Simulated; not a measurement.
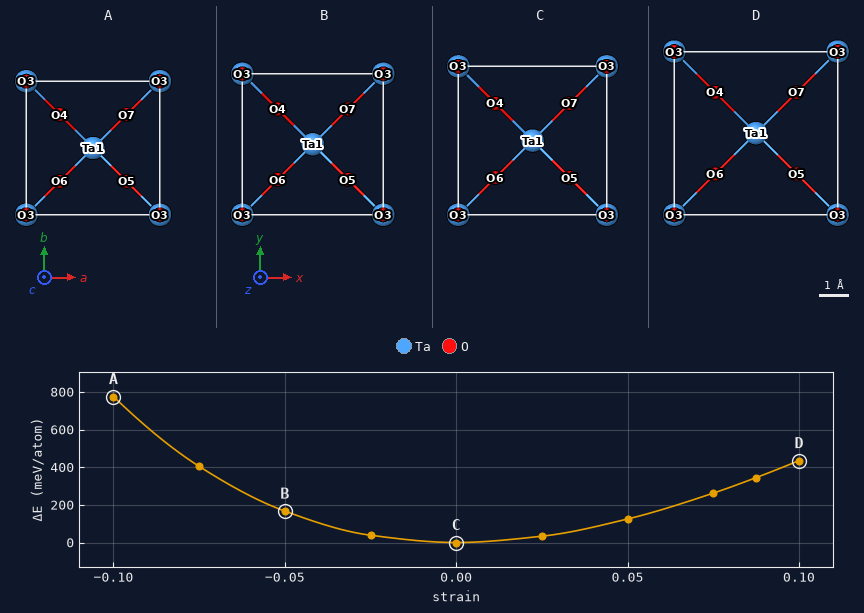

Crystalline Ta2O5 (I4/mmm): the cell is strained equally along x and y, with the atoms kept at their fractional coordinates. x, y and z are the Cartesian axes of the input. The lettered frames are marked on the plot. A ball-and-stick model of the conventional cell (2 times the calculation's cell), seen along the c axis. Lengths and directions refer to the drawn axes.

Computed with DFT PBEsol, scalar-relativistic, plane waves, PAW. (plane-wave cutoff 420 eV; k-point mesh 8 × 8 × 8; occupations gaussian; smearing width 0.05 eV; no spin polarisation). Energies (free energies at the smearing named) are counted from the relaxed crystal.

What does the scan show?

The lowest computed point lies at the strain 0.00 (0 meV/atom). The distortion keeps the space group I4/mmm. At the strain −0.10 the cell of the drawing goes a 5.241 → 4.717 Å, b 5.241 → 4.717 Å.

Run times: 10 of the runs behind this (PBEsol single point; inputs of 7 atoms) took 2.4 to 20 s of wall time each (median 3 s), on 2 threads of AMD EPYC 9R45 (Zen 5) or Arm Neoverse N1. The hosts were shared with other jobs. The program was a development build.
